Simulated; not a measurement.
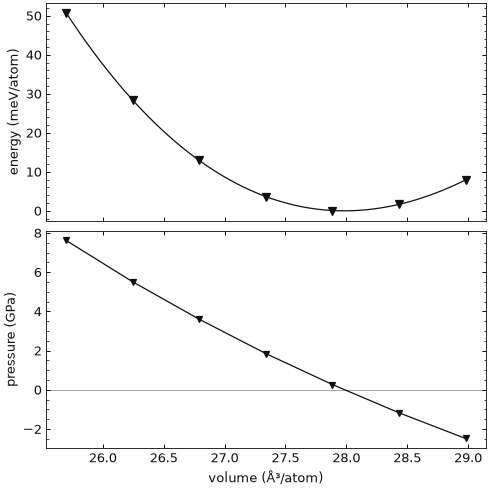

The plot gives the computed energy and pressure against volume for LaP, space group Fm-3m (No. 225).

Cell as given: a = 4.260 Å, b = 4.260 Å, c = 4.260 Å, α = 60.00°, β = 60.00°, γ = 60.00°; 2 atoms.

Method: plane-wave DFT, no spin polarisation; energies at scaled volumes of the given cell, shape and fractions fixed, counted from the fit's minimum, third-order Birch-Murnaghan fit. Level: r2SCAN.

| setting | value |
| --- | --- |
| k mesh | 8×8×8 |
| occupations | Fermi–Dirac |
| smearing width | 0.05 eV |
| potentials | built-in PAW |
| wave cutoff | 500 eV |
| density cutoff | 2000 eV |

The numbers behind the figure:

```
volume (Å³/atom)  energy (meV/atom)  pressure (GPa)
           25.70              50.77            7.62
           26.25              28.41            5.51
           26.79              12.91            3.60
           27.34               3.66            1.85
           27.89               0.08            0.27
           28.43               1.66           -1.17
           28.98               7.91           -2.48
```

Limits of the calculation: state may lie high.

Cost: a run of the r2SCAN equation of state behind this (2 atoms in its input) needed 33 s of wall time on one thread of Intel Xeon at 2.3 GHz. The host was shared, and the program was a development build.
